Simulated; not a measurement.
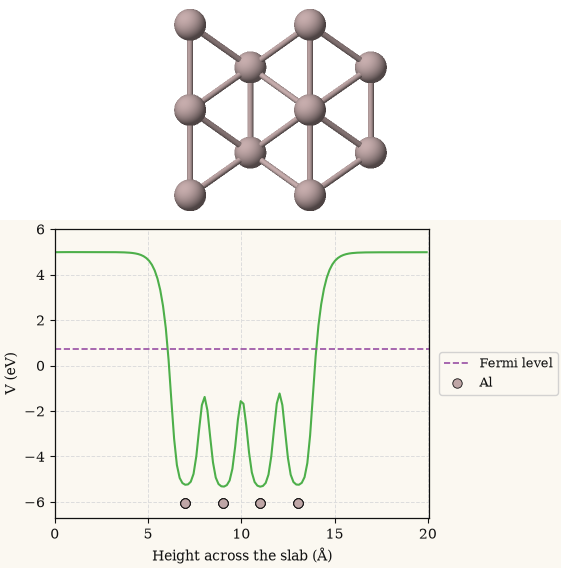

Plane-averaged electrostatic potential energy of an electron across the slab; circles at the bottom mark the heights of the atoms (positions after relaxation). The structure is drawn too. System: Al (slab), 24 atoms in the cell. Method: DFT PBE, scalar-relativistic, plane waves, PAW, no spin polarisation, 2×12×1 k mesh.

The work function is 4.27 eV, the same on both faces. The two vacuum levels agree, so the slab has no net dipole along its normal. The outermost atoms are 6.1 Å apart, which leaves 14.0 Å of vacuum in a cell 20.1 Å high.

A run of the PBE relaxation behind this (24 atoms in its input) needed 62 s of wall time on 4 threads of Arm Neoverse V2, with a peak memory of 1.8 GiB. The host was shared, so the time is rough. The program was a development build.
